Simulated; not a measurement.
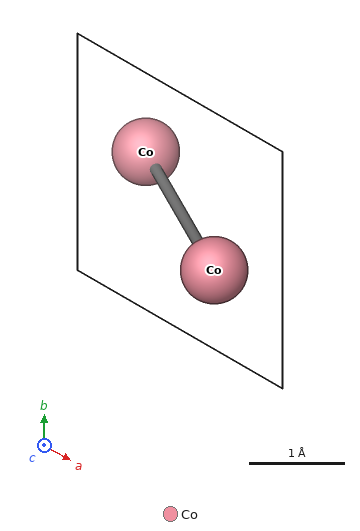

**Figure 1.** The structure as given in the input (ball-and-stick view of the cell of the calculation, along the c axis). Near neighbours in the crystal (not all of them lie inside the picture): Co has 12 Co at 2.48 to 2.49 Å.

# Band-structure calculation, with input and output: Co

Co (2 atoms in the cell), computed with DFT PBEsol, scalar-relativistic, plane waves, PAW, spin-polarised.

The structure derives from an entry of the Crystallography Open Database. Figures and captions count atoms from 1; the log counts them from 0 in places.

The input:
```yaml
crystal:
  lattice:
    - [2.4922744508, 0.0, 0.0]
    - [-1.2461372254, 2.1583729876, 0.0]
    - [0.0, 0.0, 4.0336831007]
  atoms:
    - { symbol: Co, position: [0.3333333333, 0.6666666667, 0.25], spin: 1.84 }
    - { symbol: Co, position: [0.6666666667, 0.3333333333, 0.75], spin: 1.84 }
basis:
  ecutwfc: 420
kpoints:
  mp_grid: { grid: [18, 18, 10] }
  band_path:
    path:
      - [[0.0, 0.0, 0.0], [0.5, 0.0, 0.0], [0.33333333, 0.33333333, 0.0], [0.0, 0.0, 0.0], [0.0, 0.0, 0.5], [0.5, 0.0, 0.5], [0.33333333, 0.33333333, 0.5], [0.0, 0.0, 0.5]]
      - [[0.5, 0.0, 0.5], [0.5, 0.0, 0.0]]
      - [[0.33333333, 0.33333333, 0.5], [0.33333333, 0.33333333, 0.0]]
    npoints: 14
hamiltonian:
  xc: pbesol
scf:
  occupations: { method: gaussian, width: 0.1 }
  n_extra_bands: 6
output:
  forces: true
  stress: true
  eigenvalues: true
  populations: true
  dos: { projected: true, de: 0.02, nscf_kmesh: { grid: [27, 27, 15] } }
  bader: true
  write_density: true
  write_potential: true
  elf: true
  volumetric_format: npy
magnetization:
  spin_polarized: true
```

Machine: 1 thread of Arm Neoverse V2, 24 GiB of memory available, shared host.

Launched with:
```bash
dft run input.yaml --threads 1 --pin off --max-ram 2560MiB --backend cpu --events-out ev --progress --plain --runs-dir out
```

Output:
```
scf.n_extra_bands = 6 over 17 filled bands (N_el = 34.0): the run solves 23 bands
Engine: dft, aarch64-unknown-linux-gnu
Pseudopotentials: kind: paw
Pseudopotential: Co, paw, valence charge 17, recommended cutoff 420 eV (normal), Co.paw
Functional definition: PBEsol
  exchange = pbesol_x
  correlation = pbesol_c
Crystal: 2 atoms, lattice volume = 21.698 Å³
Basis set: ecut = 420 eV, 403 PW (Γ), exchange–correlation on 36×36×54 points (8 copies of the dense FFT grid, shifted against one another)
Bands: 23, of which v1, the nominal top of the filled ones, is band 17 counted from 1 (16 counted from 0)
Symmetry: 24 space group operations
Space group: P63/mmc (ITA 194), of the structure as read, at distance tolerance 2.8e-5 Å
Magnetic group: BNS 194.263 (UNI 1493), of the structure as read, at distance tolerance 2.8e-5 Å
k-points: 222 of 3240
Non-local potential: Co, projectors of the file, l = 0: 3, l = 1: 2, l = 2: 3, l = 3: 1
PAW form: soft (Blöchl's): semilocal exchange-correlation on the pseudo side does not see the compensation charge
PAW frozen core: Co, regenerated for the run's functional, and the local potential with it (the file was generated under x = pbe(κ = 0.804, μ = 0.2195149727645171), c = pbe(β = 0.06672455060314922))
PAW one-centre angular grid: Co, 590 points (default); XC on 64 Gauss nodes
Initial density: superposition of atomic densities (chi_scale 0.1, normalization cell)
Starting moments: Σ|m| = 3.68 μB on 2 of 2 sites
Initial wavefunctions: pseudopotential atomic-orbital guess
Functional: x = pbesol(κ = 0.804, μ = 0.12345679012345678), c = pbesol(β = 0.046)
SCF iter   1: F=—  HF=-10185.654147 eV  |F-HF|=—  |Δ(HF+E_count)|=         —  Δρ=1.01e-1 (↑5.59e-2 ↓1.01e-1)  dr2=3.03e0  dr2_m=1.16e-1  M=3.366 μB ∫|m|=3.500 μB  β_m=0.30  ethr=3.10e-3  ⟨swp⟩=4.8  Hψ=37284  notcnv=0
Mixer restart at iter 1: flushing history
preconditioner: auto → none  [metal: Δε(μ)=0.008 eV  Ē_g=9.104 eV  σ=0.100 eV  W_gap=0.05  n_scr=8 (ndim 8)  ℏωp=33.8 eV  f_vac=0.000  D(μ)=1.69/eV (n_scr^D=22)  sad-step TF]
SCF iter   2: F=—  HF=-10184.642428 eV  |F-HF|=—  |Δ(HF+E_count)|=    1.01e0  Δρ=4.29e-2 (↑1.34e-2 ↓4.29e-2)  dr2=2.14e-1  dr2_m=1.36e-1  M=3.417 μB ∫|m|=3.597 μB  β_m=0.36  ethr=3.10e-3  ⟨swp⟩=2.5  Hψ=20786  notcnv=0  defer=591
SCF iter   3: F=—  HF=-10185.174382 eV  |F-HF|=—  |Δ(HF+E_count)|=   5.32e-1  Δρ=2.01e-2 (↑2.01e-2 ↓8.48e-3)  dr2=1.57e-2  dr2_m=3.55e-2  M=3.345 μB ∫|m|=3.568 μB  β_m=0.52  ethr=6.31e-4  ⟨swp⟩=2.1  Hψ=13886  notcnv=0  defer=592
SCF iter   4: F=—  HF=-10185.736942 eV  |F-HF|=—  |Δ(HF+E_count)|=   5.63e-1  Δρ=1.61e-2 (↑1.61e-2 ↓9.17e-3)  dr2=7.32e-2  dr2_m=4.10e-3  M=3.262 μB ∫|m|=3.525 μB  β_m=0.76  ethr=4.63e-5  ⟨swp⟩=2.0  Hψ=20062  notcnv=0  defer=592
SCF iter   5: F=—  HF=-10185.953007 eV  |F-HF|=—  |Δ(HF+E_count)|=   2.16e-1  Δρ=2.89e-3 (↑2.89e-3 ↓6.61e-4)  dr2=9.97e-4  dr2_m=5.60e-4  M=3.206 μB ∫|m|=3.500 μB  β_m=0.88  ethr=4.63e-5  ⟨swp⟩=2.0  Hψ=20143  notcnv=0  defer=586
SCF iter   6: F=—  HF=-10185.959387 eV  |F-HF|=—  |Δ(HF+E_count)|=   6.38e-3  Δρ=6.57e-4 (↑6.57e-4 ↓2.04e-4)  dr2=4.87e-5  dr2_m=3.30e-5  M=3.197 μB ∫|m|=3.501 μB  β_m=0.92  ethr=2.93e-6  ⟨swp⟩=2.3  Hψ=18886  notcnv=0  defer=551
SCF iter   7: F=—  HF=-10185.959543 eV  |F-HF|=—  |Δ(HF+E_count)|=   1.56e-4  Δρ=2.12e-4 (↑9.54e-5 ↓2.12e-4)  dr2=1.25e-5  dr2_m=9.50e-7  M=3.196 μB ∫|m|=3.502 μB  β_m=0.96  ethr=1.43e-7  ⟨swp⟩=2.1  Hψ=17848  notcnv=0  defer=548
SCF iter   8: F=—  HF=-10185.959549 eV  |F-HF|=—  |Δ(HF+E_count)|=   6.69e-6  Δρ=6.63e-5 (↑1.70e-5 ↓6.63e-5)  dr2=8.30e-7  dr2_m=1.51e-7  M=3.196 μB ∫|m|=3.502 μB  β_m=0.95  ethr=3.67e-8  ⟨swp⟩=2.0  Hψ=13495  notcnv=0  defer=549
SCF iter   9: F=—  HF=-10185.959549 eV  |F-HF|=—  |Δ(HF+E_count)|=   7.66e-8  Δρ=8.23e-6 (↑2.50e-6 ↓8.23e-6)  dr2=5.63e-9  dr2_m=5.40e-9  M=3.196 μB ∫|m|=3.502 μB  β_m=0.97  ethr=2.44e-9  ⟨swp⟩=2.1  Hψ=13810  notcnv=0  defer=549
SCF iter  10: F=-10185.959549 eV  HF=-10185.959549 eV  |F-HF|=1.31e-10  |Δ(HF+E_count)|=   1.39e-9  Δρ=9.18e-7 (↑5.96e-7 ↓9.18e-7)  dr2=1.61e-10  dr2_m=9.25e-12  M=3.196 μB ∫|m|=3.502 μB  ethr=1.65e-11  ⟨swp⟩=7.5  Hψ=58023  notcnv=0
SCF 1 converged in 10 iterations: F = -10185.959549 eV  dr2 = 1.61e-10
  greatest PAW one-centre occupation: 1.001 electrons in one spin orbital (limit 2), on the Co atom at site 1 (counted from 0), in its partial waves of l = 1
```

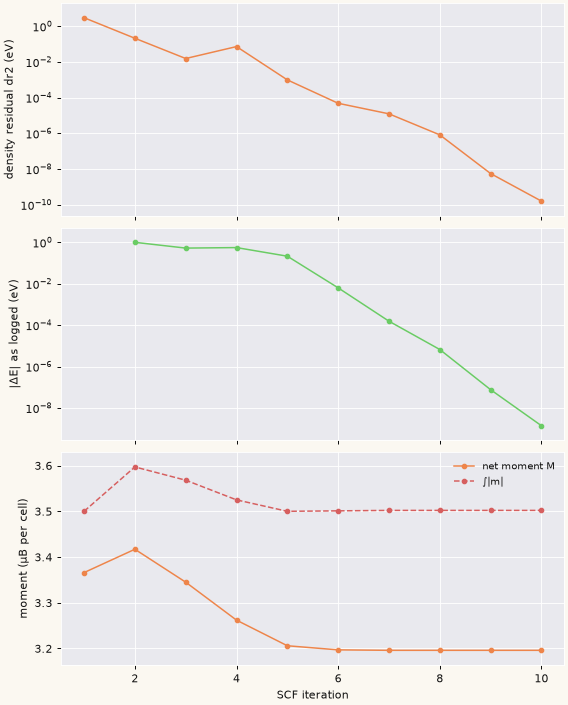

**Figure 2.** Convergence of the self-consistent field: density residual dr2, size of the energy change and magnetic moment against the SCF iteration. The residual comes down, with one marked jump up, by a factor of about 5, at step 4. The net moment goes from 3.4 to 3.2 μB per cell.

```
NSCF: frozen V_eff on 129 k-points
NSCF: frozen V_eff on 600 k-points
SCF converged after 10 iterations
Magnetization: 3.1959 μB (18.5980 up, 15.4020 down)
Absolute magnetization: 3.5031 μB (∫|ρ↑−ρ↓|, with the PAW one-centre terms)
Spin contamination: 0.0519 ħ² per cell (⟨S²⟩ above its minimum at these occupations)
Per-site moments (μB) at R_I (Å): [(1.6685827134931104, 1.021978814944259), (1.66858271349311, 1.021978814944259)]
Free energy (F): -10185.959549 eV
Harris-Foulkes:  -10185.959549 eV  (|F-HF|=1.31e-10)
Internal energy: -10185.951376 eV  (E = F + TS)
E sigma→0 (E₀):  -10185.955463 eV
Entropy (-TS):   -0.008173 eV (-4.087 meV/atom)
Fermi energy:    18.517369 eV
--- Per-component energies (eV) ---
  E_band       = -490.714828
  E_kinetic    = 907.198900
  E_local      = -5663.711420  (includes V_loc(G=0)·N_el)
  E_nonlocal   = 911.147065
  E_hartree    = 2368.339042
  E_xc         = -315.338127
  E_vxc        = -408.804243  (∫ρ·V_xc dr)
  E_paw        = -2964.785654  (= ΣΔE_a)
  E_vpaw       = -973.222193  (= ΣTr[D̂ρ^β])
  E_aug_tail   = 0.000121  (compensation charges beyond the density's cutoff)
  E_ewald      = -5429.178141
  E_core_change = 0.376838  (= ΣΔE_core)
  E_smearing   = -0.008173  (= −TS)
  E_closure    = 0.000000  (closes the sum)
  Σ components = -10185.959549   (vs F -10185.959549, Δ=0.00e0)
--- Forces (eV/Å), atoms counted from 1 ---
  atom   1  Co    -0.00000000    -0.00000000     0.00000000
  atom   2  Co     0.00000000     0.00000000    -0.00000000
  max |Σ_I F_I| component: 1.39e-17 eV/Å
--- Stress (GPa, compression-positive) ---
      -10.031132       0.000000      -0.000000
       -0.000000     -10.031132      -0.000000
       -0.000000      -0.000000     -10.203140
  P = ⅓ Tr σ = -10.0885 GPa (-100.885 kbar)
--- Band table (eV; the first three rows and the last of 444) ---
  k-point 0 ↑: bands = ["-77.2326", "-77.1751", "-40.7677", "-40.4834", "-40.4834", "-40.4350", "-40.4350", "-40.4340", "9.4376", "13.3150", "15.9034", "15.9296", "15.9296", "16.2469", "16.2469", "16.6039", "16.6039", "17.7211", "17.7211", "18.2739", "24.7879", "40.2356", "42.6478"]
  k-point 1 ↑: bands = ["-77.2312", "-77.1765", "-40.7597", "-40.4822", "-40.4822", "-40.4423", "-40.4362", "-40.4362", "9.5387", "13.2922", "15.8765", "15.9007", "15.9007", "16.2187", "16.2187", "16.6691", "16.6691", "17.7160", "17.7160", "17.8721", "25.3898", "40.2011", "42.7259"]
  k-point 2 ↑: bands = ["-77.2272", "-77.1805", "-40.7363", "-40.4787", "-40.4787", "-40.4663", "-40.4396", "-40.4396", "9.8380", "13.1927", "15.8020", "15.8472", "15.8472", "16.1432", "16.1432", "16.8281", "16.8281", "17.0177", "17.6941", "17.6941", "26.8718", "39.9188", "41.0246"]
  k-point 221 ↓: bands = ["-75.1372", "-75.1372", "-38.7325", "-38.7325", "-38.6592", "-38.6592", "-38.5114", "-38.5114", "15.8927", "15.8927", "15.9630", "15.9630", "16.7468", "16.7468", "18.3337", "18.3337", "19.6159", "19.6159", "24.8064", "24.8064", "26.5100", "26.5100", "28.6395"]
--- Löwdin populations: 2 sites ---
  site symbol       q [e]    m [muB]
     0     Co     16.7789     1.6609
     1     Co     16.7789     1.6609
  spilling = 0.013003 (of n_electrons = 34.000000)
--- Bader charges: 2 sites ---
  site symbol  charge [e]  shift [e]    m [muB]
     0     Co      0.0000     0.0000     1.5980
     1     Co      0.0000     0.0000     1.5980
  estimated error of the sums over rays = 1.9e-5 e
```

File bader_charges.tsv:
```
# site	symbol	x_ang	y_ang	z_ang	partial_charge_e	electrons	volume_ang3	relative_density_drop	shared_charge_e	partial_wave_shift_e	spin_moment_mub
# quadrature_error_electrons = 1.9e-5
0	Co	0.0000	1.4389	1.0084	0.00000	27.00000	10.85	-	0.00000	0.00000	1.59796
1	Co	1.2461	0.7195	3.0253	0.00000	27.00000	10.85	-	0.00000	0.00000	1.59796
```

File populations.tsv:
```
# site	symbol	l	j	q_up	q_dn
# orbitals = lowdin
# n_electrons = 34.000000
# spilling = 0.013003
0	Co	0_3S	-	0.993742	0.994058
0	Co	0_4S	-	0.459844	0.497497
0	Co	1_3P	-	2.998782	2.998714
0	Co	2_3D	-	4.767548	3.068763
1	Co	0_3S	-	0.993742	0.994058
1	Co	0_4S	-	0.459844	0.497497
1	Co	1_3P	-	2.998782	2.998714
1	Co	2_3D	-	4.767548	3.068763
```

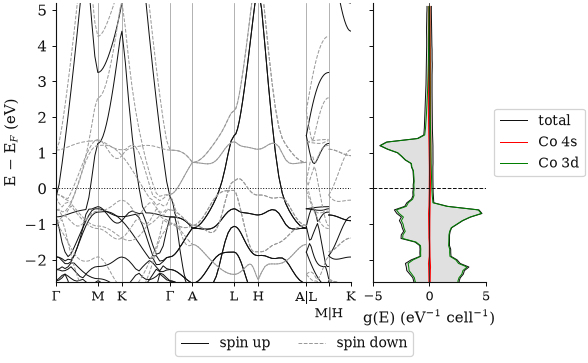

**Figure 3.** Band structure along Γ–M–K–Γ–A–L–H–A|L–M|H–K and density of states (projected on Löwdin-orthogonalised atomic shells), with energies from the Fermi level. Bands cross the Fermi level: a metal at this level of theory.

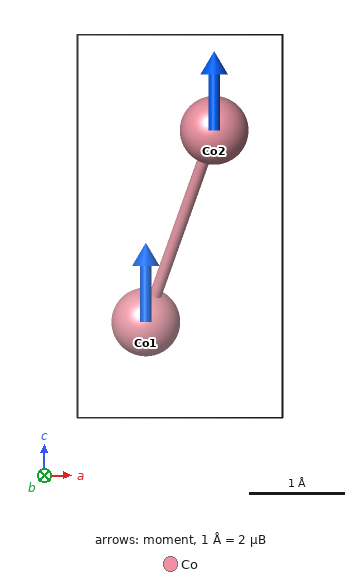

**Figure 4.** Magnetic moments of the sites as blue arrows (ball-and-stick view of the cell of the calculation, along the b axis; atoms are numbered from 1 in the order of the input); small moments hardly show. The run is collinear, so the axis drawn is arbitrary. Site moments: Co1, Co2 (1.67 μB). They are counted near the atoms and needn't add up to the moment of the cell.

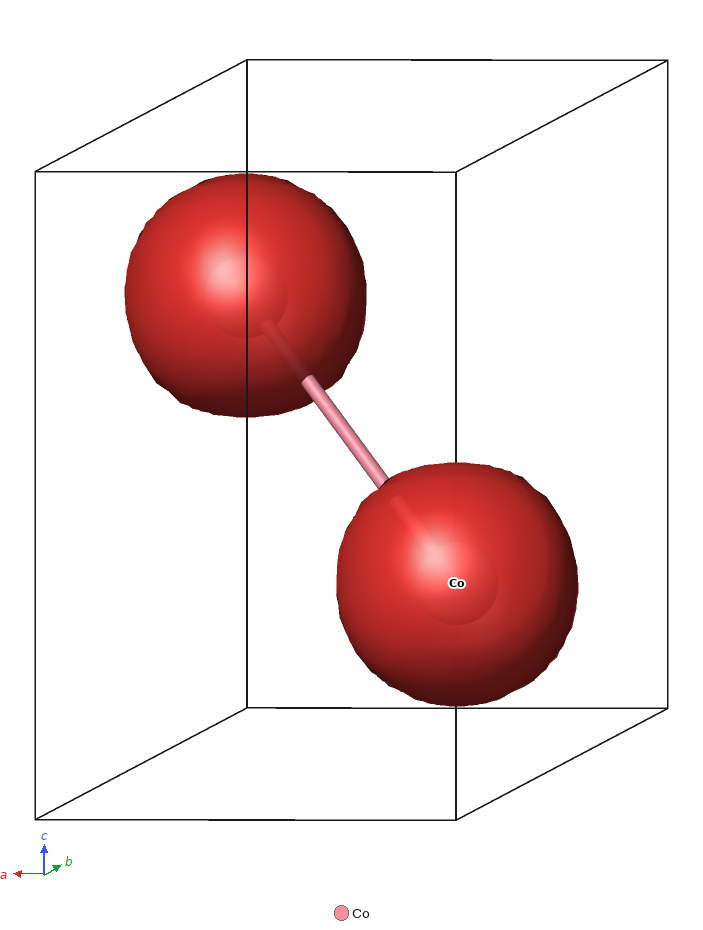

**Figure 5.** Isosurface of the spin density at +0.2 e/Å³ (red), seen at an oblique angle. Sticks mark near contacts. The outline is the cell set on symmetry axes. The cell of the calculation (2 atoms) carries 3.2 μB net. The plotted fields are those of the smooth pseudo-waves, so they aren't physical inside the PAW spheres.

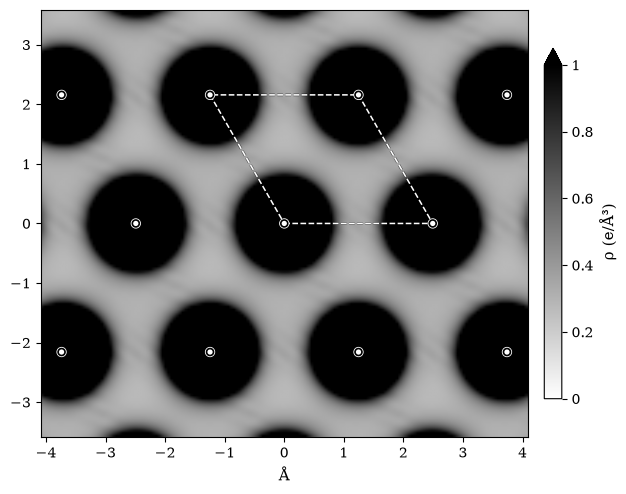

**Figure 6.** Valence electron density on the (001) plane of the conventional cell. Circles mark the nuclei in the plane (Co). Atoms in the plane: Co. Co–Co (2.49 Å): the density is about 0.36 e/Å³ at the midpoint. Away from the nuclei the density in this plane falls to 0.27 e/Å³ at its lowest.

Summary:

| quantity | value |
| --- | --- |
| outcome | converged |
| space group (tolerance 0.01 Å) | P6₃/mmc (194) |
| electrons treated | 34 |
| free energy | −10185.9595 eV |
| Fermi energy | 18.517 eV |
| gap on the k-point mesh | none (metallic) |
| net moment of the cell | 3.20 μB |
| integrated absolute moment | 3.50 μB |
| pressure | −10.09 GPa |
| largest force (length of the vector) | under 0.001 eV/Å |
| wall time | 43 s |
| peak memory | 0.48 GiB |

Remarks:

The cell is under a tension of 10.1 GPa at this level, so it is not at its volume of zero pressure.
